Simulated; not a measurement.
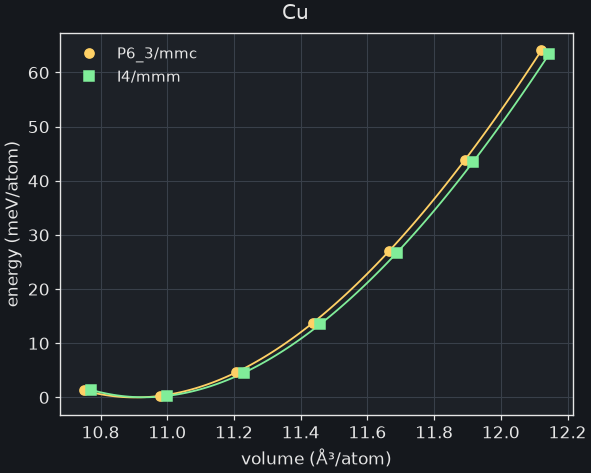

The plot gives the computed energy against volume, with one curve for each structure, for Cu. Each energy curve has its own zero, so the curves don't rank the structures.

Calculation: all-electron LAPW DFT, no spin polarisation; energies at scaled volumes of the given cell, shape and fractions fixed, counted from the fit's minimum, third-order Birch-Murnaghan fit. Level: LDA.

occupations Fermi–Dirac; smearing width 0.05 eV; potentials all electron LAPW, scalar relativistic.

Settings that differ: P6_3/mmc: k mesh 12×12×7; I4/mmm: k mesh 13×13×13.

Tabulate the plotted points.

P6_3/mmc:
```json
{"volume (Å³/atom)": "10.75", "energy (meV/atom)": "1.32"}
{"volume (Å³/atom)": "10.98", "energy (meV/atom)": "0.29"}
{"volume (Å³/atom)": "11.21", "energy (meV/atom)": "4.63"}
{"volume (Å³/atom)": "11.44", "energy (meV/atom)": "13.72"}
{"volume (Å³/atom)": "11.66", "energy (meV/atom)": "26.98"}
{"volume (Å³/atom)": "11.89", "energy (meV/atom)": "43.90"}
{"volume (Å³/atom)": "12.12", "energy (meV/atom)": "64.08"}
```

I4/mmm:
```json
{"volume (Å³/atom)": "10.77", "energy (meV/atom)": "1.39"}
{"volume (Å³/atom)": "11.00", "energy (meV/atom)": "0.26"}
{"volume (Å³/atom)": "11.23", "energy (meV/atom)": "4.51"}
{"volume (Å³/atom)": "11.46", "energy (meV/atom)": "13.50"}
{"volume (Å³/atom)": "11.69", "energy (meV/atom)": "26.65"}
{"volume (Å³/atom)": "11.92", "energy (meV/atom)": "43.47"}
{"volume (Å³/atom)": "12.15", "energy (meV/atom)": "63.49"}
```

Caveats: the atomic fractions, and in a volume scan the shape, are frozen while scaling, which makes layered, chain and framework solids too stiff.

Of two timed runs behind this (LDA equation of state), the shorter took 74 s of wall time and the longer 83 s, on one thread of AMD EPYC 7R43 (Zen 3) or Arm Neoverse V1. The hosts were shared, and the program was a development build.
